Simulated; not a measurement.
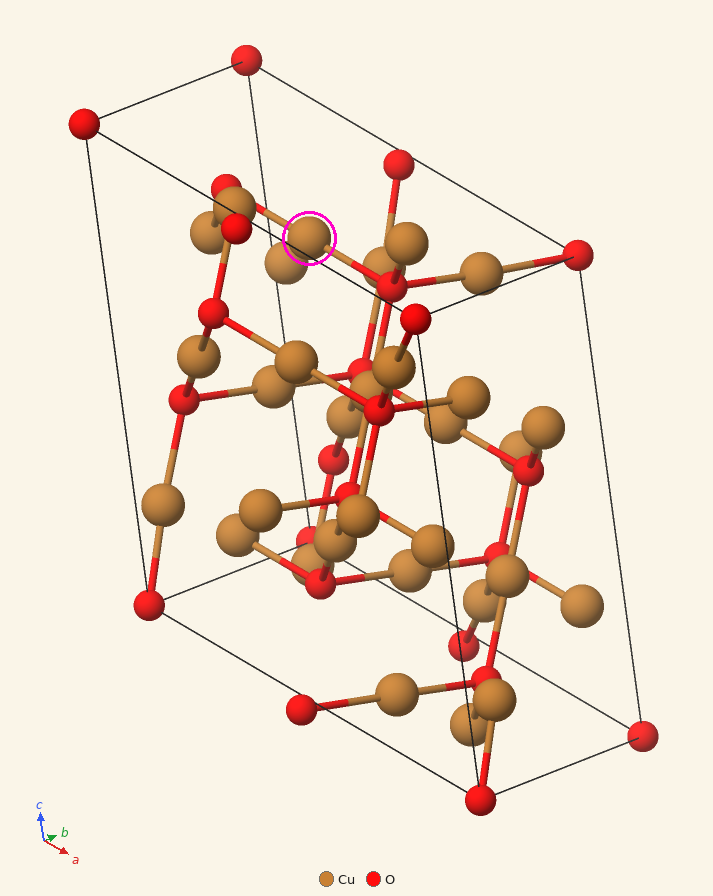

Ball-and-stick drawing of the structure, looking slightly off an axis. The box is the simulation cell; atoms on or close to its faces, edges and corners are drawn wherever they repeat.

Cell constants: a = 7.31 Å, b = 9.44 Å, c = 9.44 Å, α = 113.58°, β = 104.96°, γ = 104.96°.

The composition is Cu$_{27}$O$_{14}$.

> Is the bonded network molecular, chain-like, layered or three-dimensional?

The bonds build a three-dimensional framework.

> One atom is circled. What is it, and what surrounds it?

It is a copper atom, bonded to two O in a linear arrangement at about 1.8 Å.

The cell started as a structure listed in the Materials Project, repeated into a supercell with a point defect put in. Earlier steps of the study may have refined or changed the cell and positions. It was set up as input for a calculation with the program.

The PBEsol relaxation behind this (41 atoms in its input) was stopped at its time limit after 46 min of wall time on 4 threads of Arm Neoverse V2, with a peak memory of 6 GiB. The host was shared, so the time is rough. The program was a development build.
